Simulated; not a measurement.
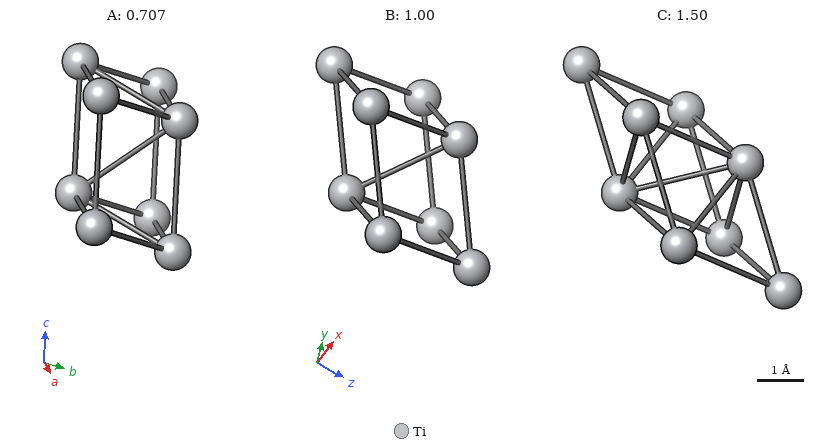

A crystal of Ti (Im-3m): the ratio of the cell's length along z to its lengths across, counted as 1 for the reference, is changed at fixed volume (a tetragonal or Bain path), with the atoms kept at their fractional coordinates. x, y and z are the Cartesian axes of the input. Style: ball-and-stick. Shown: the cell of the calculation, slightly off an axis.

All numbers below come from an electronic-structure code, DFT PBE, scalar-relativistic, plane waves, PAW. Settings: plane-wave cutoff 420 eV; k-point mesh 22 × 22 × 22; occupations gaussian; smearing width 0.15 eV; no spin polarisation. Energies (free energies at the smearing named) are counted from the cell as listed in its source, which wasn't relaxed.

Q: Rank the frames from lowest to highest energy.

A: Lowest first: C (the relative ratio 1.50, −47.2 meV/atom), B (the relative ratio 1.00, 0.0 meV/atom), A (the relative ratio 0.707, 98.6 meV/atom). Over the whole scan: the lowest computed point lies at the relative ratio 1.414 (−51.6 meV/atom). Further local minima among the points: 0.85 (−11.9 meV/atom). A local maximum lies at 1.00 (0.0 meV/atom). At the ends of the scan the energy is 220.5 meV/atom (0.65) and −47.2 meV/atom (1.50). The unrelaxed reference is under a pressure of −2.4 GPa. The distortion takes the space group from Im-3m to I4/mmm, except for Fm-3m at 1.414. At the relative ratio 1.50 the cell of the drawing goes a 2.842 → 2.955 Å, b 2.842 → 2.955 Å, c 2.842 → 2.955 Å, α 109.5° → 122.0°, β 109.5° → 122.0°, γ 109.5° → 86.6°.

Time and hardware: 12 of the runs behind this (PBE single point) took 2.1 to 6.4 s of wall time each (median 5.4 s), on one thread (processor not recorded). The program was a development build.
